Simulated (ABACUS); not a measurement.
**Ge: geometry relaxation (part 2 of 4)**

The same run, continued: Ge (2 atoms in the cell); Kohn-Sham DFT of a periodic cell, rSCAN, SG15 ONCV 1.2 PBE, no spin polarisation (ABACUS 3.10.1); cutoff 1238.12 eV, 7×7×7 k-mesh, fermi-dirac of 0.05 eV. The structure derives from a Materials Project entry.

Geometry of the input (Å; fractional positions):
```
-2.5745  2.5745  1.3974
2.5745  -2.5745  1.3974
2.5745  2.5745  -1.3974
Ge 0.5000  0.5000  0.0000
Ge 0.2500  0.7500  0.5000
```

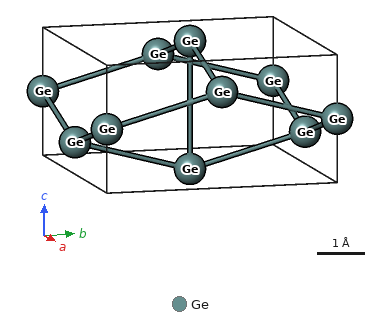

The input geometry (ball-and-stick view of the cell 2 times as large as that of the calculation, set on its symmetry axes, seen slightly off an axis).

## The program's output, continued
```
----------------------------------------------------------
 E_KohnSham     -281.4660942219      -3829.5426752230
 E_KS(sigma->0) -281.4657938023      -3829.5385878048
 E_Harris       -281.4664889923      -3829.5480463495
 E_band         -10.6258693266       -144.5723690451
 E_one_elec     -83.5116910858       -1136.2348483821
 E_Hartree      59.3839959785        807.9607153168
 E_xc           -33.2549291699       -452.4565232970
 E_Ewald        -224.0828691056      -3048.8038440242
 E_entropy(-TS) -0.0006008392        -0.0081748366
 E_descf        0.0000000000         0.0000000000
 E_exx          0.0000000000         0.0000000000
 E_Fermi        1.0148656653         13.8079557531
----------------------------------------------------------

 charge density convergence is achieved
 final etot is -3829.5426752 eV
 EFERMI = 13.807955753 eV

 STATE ENERGY(eV) AND OCCUPATIONS    NSPIN == 1
[... levels at 10 further k points ...]

------------------------------------------------------------------------------------------
 TOTAL-FORCE (eV/Angstrom)
------------------------------------------------------------------------------------------
                       Ge1         0.0000000000         0.0000000000         0.0000000000
                       Ge2         0.0000000000         0.0000000000         0.0000000000
------------------------------------------------------------------------------------------

----------------------------------------------------------------
 TOTAL-STRESS (KBAR)
----------------------------------------------------------------
       -32.2674289535        -0.0000000000         0.0000000000
        -0.0000000000       -32.2674289535        -0.0000000000
         0.0000000000         0.0000000000         2.3705721857
----------------------------------------------------------------
 TOTAL-PRESSURE: -20.721429 KBAR

 Largest gradient in force is 0.000000 eV/A.
 Threshold is 0.010000 eV/A.

 Largest gradient in stress is 32.267429 kbar.
 Threshold is 0.200000 kbar.

 Relaxation is not converged yet!
DIRECT COORDINATES
    atom                   x                   y                   z     mag                  vx                  vy                  vz
taud_Ge1            0.5000000000        0.5000000000        0.0000000000  0.0000        0.0000000000        0.0000000000        0.0000000000
taud_Ge2            0.2500000000        0.7500000000        0.5000000000  0.0000        0.0000000000        0.0000000000        0.0000000000

                          Volume (Bohr^3) = 241.103258
                             Volume (A^3) = 35.727774

 Lattice vectors: (Cartesian coordinate: in unit of a_0)
            -2.526466           +2.526466           +1.399328
            +2.526466           -2.526466           +1.399328
            +2.526466           +2.526466           -1.399328
 Reciprocal vectors: (Cartesian coordinate: in unit of 2 pi/a_0)
            +0.000000           +0.197905           +0.357314
            +0.197905           +0.000000           +0.357314
            +0.197905           +0.197905           +0.000000

 -------------------------------------------
 STEP OF RELAXATION : 2
 -------------------------------------------

[... set-up of the moved cell ...]

 PW ALGORITHM --------------- ION=   2  ELEC=   1--------------------------------
 Notice: Threshold on eigenvalues was too large.
 hsover_error=0.280000 > DRHO=0.003142
 Origin diag ethr = 0.010000
 New diag ethr = 0.000011

 Density error is 0.000141055897
                          Error Threshold = 0.000011221236
----------------------------------------------------------
     Energy           Rydberg                 eV
----------------------------------------------------------
 E_KohnSham     -281.6420055459      -3831.9360715714
 E_Harris       -281.4315566600      -3829.0727675853
 E_Fermi        1.0617910336         14.4464081425
----------------------------------------------------------

[... 3 further cycles ...]
 PW ALGORITHM --------------- ION=   2  ELEC=   5--------------------------------

 Density error is 0.000000001474
                          Error Threshold = 0.000000000541
----------------------------------------------------------
     Energy           Rydberg                 eV
----------------------------------------------------------
 E_KohnSham     -281.4671700921      -3829.5573131879
 E_KS(sigma->0) -281.4669071646      -3829.5537358753
 E_Harris       -281.4673658037      -3829.5599759812
 E_band         -9.3445865567        -127.1396226249
 E_one_elec     -79.3345929748       -1079.4025129674
 E_Hartree      57.9696076091        788.7169743080
 E_xc           -33.3040924970       -453.1254246781
 E_Ewald        -226.7975663744      -3085.7391952251
 E_entropy(-TS) -0.0005258551        -0.0071546253
 E_descf        0.0000000000         0.0000000000
 E_exx          0.0000000000         0.0000000000
 E_Fermi        1.0654514006         14.4962099901
----------------------------------------------------------

 charge density convergence is achieved
 final etot is -3829.55731318792 eV
 EFERMI = 14.49620999009 eV

 STATE ENERGY(eV) AND OCCUPATIONS    NSPIN == 1
[... levels at 10 further k points ...]

------------------------------------------------------------------------------------------
 TOTAL-FORCE (eV/Angstrom)
------------------------------------------------------------------------------------------
                       Ge1         0.0000000000         0.0000000000         0.0000000000
                       Ge2         0.0000000000         0.0000000000         0.0000000000
------------------------------------------------------------------------------------------

----------------------------------------------------------------
 TOTAL-STRESS (KBAR)
----------------------------------------------------------------
         0.9806539672         0.0000000000         0.0000000000
         0.0000000000         0.9806539672        -0.0000000000
        -0.0000000000        -0.0000000000        20.9185775250
----------------------------------------------------------------
 TOTAL-PRESSURE: 7.626628 KBAR

 Largest gradient in force is 0.000000 eV/A.
 Threshold is 0.010000 eV/A.

 Largest gradient in stress is 20.918578 kbar.
 Threshold is 0.200000 kbar.

 Relaxation is not converged yet!
DIRECT COORDINATES
    atom                   x                   y                   z     mag                  vx                  vy                  vz
taud_Ge1            0.5000000000        0.5000000000        0.0000000000  0.0000        0.0000000000        0.0000000000        0.0000000000
taud_Ge2            0.2500000000        0.7500000000        0.5000000000  0.0000        0.0000000000        0.0000000000        0.0000000000

                          Volume (Bohr^3) = 241.150993
                             Volume (A^3) = 35.734848

 Lattice vectors: (Cartesian coordinate: in unit of a_0)
            -2.526726           +2.526726           +1.399317
            +2.526726           -2.526726           +1.399317
            +2.526726           +2.526726           -1.399317
 Reciprocal vectors: (Cartesian coordinate: in unit of 2 pi/a_0)
            +0.000000           +0.197885           +0.357317
            +0.197885           +0.000000           +0.357317
            +0.197885           +0.197885           +0.000000

 -------------------------------------------
 STEP OF RELAXATION : 3
 -------------------------------------------

[... set-up of the moved cell ...]

 PW ALGORITHM --------------- ION=   3  ELEC=   1--------------------------------
 Notice: Threshold on eigenvalues was too large.
 hsover_error=0.280000 > DRHO=0.000045
 Origin diag ethr = 0.010000
 New diag ethr = 0.000000

 Density error is 0.000045415823
                          Error Threshold = 0.000000161308
----------------------------------------------------------
     Energy           Rydberg                 eV
----------------------------------------------------------
 E_KohnSham     -281.4671650997      -3829.5572452621
 E_Harris       -281.4559381207      -3829.4044943764
 E_Fermi        1.0651710572         14.4923957222
----------------------------------------------------------

[... 2 further cycles ...]
 PW ALGORITHM --------------- ION=   3  ELEC=   4--------------------------------

 Density error is 0.000000006282
                          Error Threshold = 0.000000000290
----------------------------------------------------------
     Energy           Rydberg                 eV
----------------------------------------------------------
 E_KohnSham     -281.4671701267      -3829.5573136581
 E_KS(sigma->0) -281.4669068861      -3829.5537320861
 E_Harris       -281.4666998309      -3829.5509149564
 E_band         -9.3521740978        -127.2428564186
 E_one_elec     -79.3574723009       -1079.7138021693
 E_Hartree      57.9774513622        788.8236940444
 E_xc           -33.3038556207       -453.1222018104
 E_Ewald        -226.7827670862      -3085.5378405790
 E_entropy(-TS) -0.0005264812        -0.0071631438
 E_descf        0.0000000000         0.0000000000
 E_exx          0.0000000000         0.0000000000
 E_Fermi        1.0651782193         14.4924931681
----------------------------------------------------------

 charge density convergence is achieved
 final etot is -3829.55731365805 eV
 EFERMI = 14.49249316807 eV

 STATE ENERGY(eV) AND OCCUPATIONS    NSPIN == 1
[... levels at 10 further k points ...]

------------------------------------------------------------------------------------------
 TOTAL-FORCE (eV/Angstrom)
------------------------------------------------------------------------------------------
                       Ge1         0.0000000000         0.0000000000         0.0000000000
                       Ge2         0.0000000000         0.0000000000         0.0000000000
------------------------------------------------------------------------------------------

----------------------------------------------------------------
 TOTAL-STRESS (KBAR)
----------------------------------------------------------------
         1.0756102613         0.0000000000         0.0000000000
         0.0000000000         1.0756102613        -0.0000000000
         0.0000000000         0.0000000000        20.9172750333
----------------------------------------------------------------
 TOTAL-PRESSURE: 7.689499 KBAR

 Largest gradient in force is 0.000000 eV/A.
 Threshold is 0.010000 eV/A.

 Largest gradient in stress is 20.917275 kbar.
 Threshold is 0.200000 kbar.

 Relaxation is not converged yet!
DIRECT COORDINATES
    atom                   x                   y                   z     mag                  vx                  vy                  vz
taud_Ge1            0.5000000000        0.5000000000        0.0000000000  0.0000        0.0000000000        0.0000000000        0.0000000000
taud_Ge2            0.2500000000        0.7500000000        0.5000000000  0.0000        0.0000000000        0.0000000000        0.0000000000

                          Volume (Bohr^3) = 242.457649
                             Volume (A^3) = 35.928474

 Lattice vectors: (Cartesian coordinate: in unit of a_0)
            -2.518581           +2.518581           +1.416014
            +2.518581           -2.518581           +1.416014
            +2.518581           +2.518581           -1.416014
 Reciprocal vectors: (Cartesian coordinate: in unit of 2 pi/a_0)
            +0.000000           +0.198524           +0.353104
            +0.198524           +0.000000           +0.353104
            +0.198524           +0.198524           +0.000000

 -------------------------------------------
 STEP OF RELAXATION : 4
 -------------------------------------------

[... set-up of the moved cell ...]

 PW ALGORITHM --------------- ION=   4  ELEC=   1--------------------------------
 Notice: Threshold on eigenvalues was too large.
 hsover_error=0.280000 > DRHO=0.000338
 Origin diag ethr = 0.010000
 New diag ethr = 0.000001

 Density error is 0.000064203415
                          Error Threshold = 0.000001208429
----------------------------------------------------------
     Energy           Rydberg                 eV
----------------------------------------------------------
 E_KohnSham     -281.4671477405      -3829.5570090792
 E_Harris       -281.4821368509      -3829.7609463885
 E_Fermi        1.0568190049         14.3787602213
----------------------------------------------------------

[... 3 further cycles ...]
 PW ALGORITHM --------------- ION=   4  ELEC=   5--------------------------------

 Density error is 0.000000000406
                          Error Threshold = 0.000000000246
----------------------------------------------------------
     Energy           Rydberg                 eV
----------------------------------------------------------
 E_KohnSham     -281.4674182797      -3829.5606899534
 E_KS(sigma->0) -281.4671950287      -3829.5576524673
 E_Harris       -281.4674079980      -3829.5605500640
 E_band         -9.5462533615        -129.8834402686
 E_one_elec     -80.0484223741       -1089.1146601981
 E_Hartree      58.2217376584        792.1473796159
 E_xc           -33.2981934563       -453.0451641117
 E_Ewald        -226.3420936057      -3079.5421702872
 E_entropy(-TS) -0.0004465021        -0.0060749722
 E_descf        0.0000000000         0.0000000000
 E_exx          0.0000000000         0.0000000000
 E_Fermi        1.0568975158         14.3798284164
----------------------------------------------------------

 charge density convergence is achieved
 final etot is -3829.56068995340 eV
 EFERMI = 14.37982841641 eV

 STATE ENERGY(eV) AND OCCUPATIONS    NSPIN == 1
[... levels at 10 further k points ...]

------------------------------------------------------------------------------------------
 TOTAL-FORCE (eV/Angstrom)
------------------------------------------------------------------------------------------
                       Ge1         0.0000000000         0.0000000000         0.0000000000
                       Ge2         0.0000000000         0.0000000000         0.0000000000
------------------------------------------------------------------------------------------

----------------------------------------------------------------
 TOTAL-STRESS (KBAR)
----------------------------------------------------------------
         3.9447300182         0.0000000000        -0.0000000000
         0.0000000000         3.9447300182         0.0000000000
         0.0000000000         0.0000000000         6.1029220764
----------------------------------------------------------------
 TOTAL-PRESSURE: 4.664127 KBAR

 Largest gradient in force is 0.000000 eV/A.
 Threshold is 0.010000 eV/A.

 Largest gradient in stress is 6.102922 kbar.
 Threshold is 0.200000 kbar.

 Relaxation is not converged yet!
DIRECT COORDINATES
    atom                   x                   y                   z     mag                  vx                  vy                  vz
taud_Ge1            0.5000000000        0.5000000000        0.0000000000  0.0000        0.0000000000        0.0000000000        0.0000000000
taud_Ge2            0.2500000000        0.7500000000        0.5000000000  0.0000        0.0000000000        0.0000000000        0.0000000000

                          Volume (Bohr^3) = 242.713424
                             Volume (A^3) = 35.966376
```

Cost: the rSCAN cell relaxation behind this (2 atoms in its input) needed 3 min of wall time on 4 MPI ranks of Intel Xeon Platinum 8488C (Sapphire Rapids). Launch command: `OMP_NUM_THREADS=1 mpirun -np 4 abacus > log`. The host was shared with other jobs.
